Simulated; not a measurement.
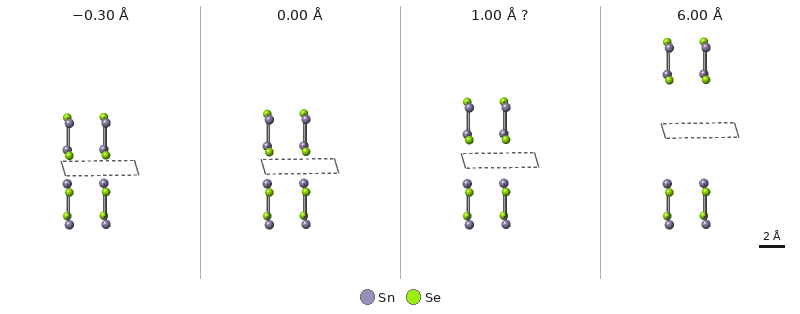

A scan of solid SnSe (Pmmn): the crystal is pulled apart rigidly along the normal of the (0 1 0) plane of the conventional cell, at a cut between a plane of Se/Sn below and one of Se/Sn above, 3.14 Å apart. One cut stands in each cell, which starts 11.9 Å high; nothing is relaxed, and the dashed outline marks the cut. A ball-and-stick model of the layers on both sides of the cut, seen from the side, nearly along the cut plane.

Computed with DFT PBEsol, scalar-relativistic, plane waves, PAW. Settings: plane-wave cutoff 420 eV; k-point mesh 13 × 7 × 4; occupations gaussian; smearing width 0.15 eV; no spin polarisation. Energies (free energies at the smearing named) are counted from the relaxed crystal.

```csv
opening (Å),ΔE per area (J/m²)
−0.30,0.144
0.00,0.000
0.25,0.033
0.50,0.108
1.00,?
2.00,0.371
3.00,0.392
6.00,0.396
```

> Fill in the missing row.

A straight line between the two neighbours gives 0.196 J/m². A cubic through the four nearest rows (0.25, 0.50, 2.00, 3.00) gives, with Lagrange weights, (−0.8312)(0.033) + (1.6000)(0.108) + (0.2857)(0.371) + (−0.0545)(0.392) = 0.230 J/m². The calculation gives 0.252 J/m², so the cubic is 0.022 J/m² too low and the straight line 0.056 J/m² too low, as the curve bends downwards here.

The whole profile:

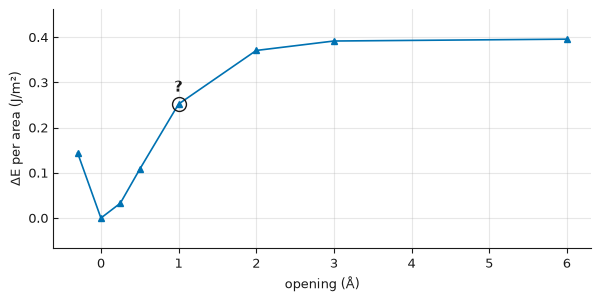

Timing: 8 of the runs behind this (PBEsol single point; inputs of 8 atoms) took 27 to 75 s of wall time each (median 54 s), on 2 threads of Arm Neoverse V2. Launch command: `dft run input.yaml --threads 2 --pin off --max-ram 5120MiB --backend cpu --events-out ev --progress --plain --runs-dir out`. The hosts were shared, and the program was a development build.
